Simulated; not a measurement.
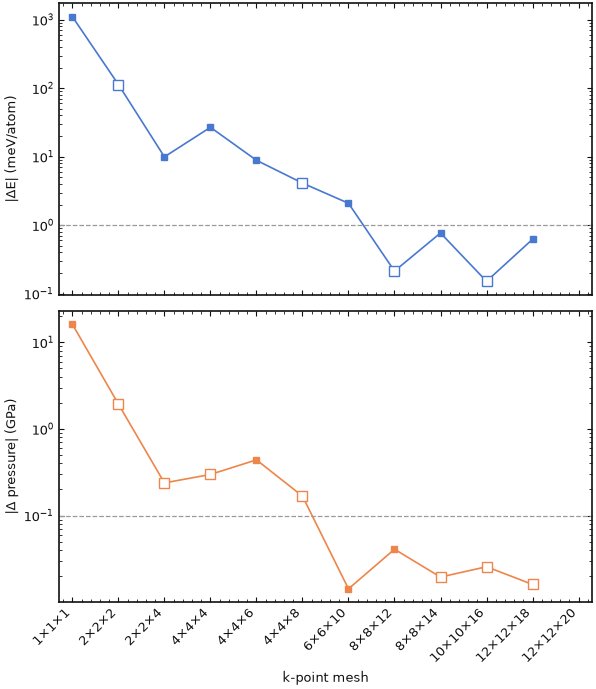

One cell, run at 12 values of the k-point mesh.
- system: TaO₂ (P4_2/mnm, 6 atoms in the cell)
- method: DFT PBE, scalar-relativistic, plane waves, PAW; cutoff 420 eV, Gaussian smearing of 0.1 eV
ΔE is the free energy less its value at the densest setting, 12×12×20.
Dashed lines or grey bands mark the tolerance: 1 meV/atom and 0.1 GPa.
On logarithmic panels, open markers lie below the reference value and filled ones above.
The atoms sit off their equilibrium sites.

What is enough for the free energy to 1 meV/atom?

Answer. The free energy is within 1 meV/atom of the densest setting's value from 8×8×12 on. It is off by 1100 meV/atom at 1×1×1, 27 meV/atom at 4×4×4 and 2.1 meV/atom at 6×6×10 (on both sides of it). The system is metallic at this level.

How does the pressure behave (tolerance 0.1 GPa)?

Answer. The pressure is within 0.1 GPa of the densest setting's value from 6×6×10 on. It is off by 16 GPa at 1×1×1, 0.3 GPa at 4×4×4 and 0.17 GPa at 4×4×8 (on both sides of it).

Cost: 12 timed runs behind this (PBE single point; inputs of 6 atoms) needed 0.97 to 43 s of wall time each (median 4.5 s), on one thread of Arm Neoverse V1 or Intel Xeon at 2.7 GHz. The hosts were shared with other jobs. The program was a development build.
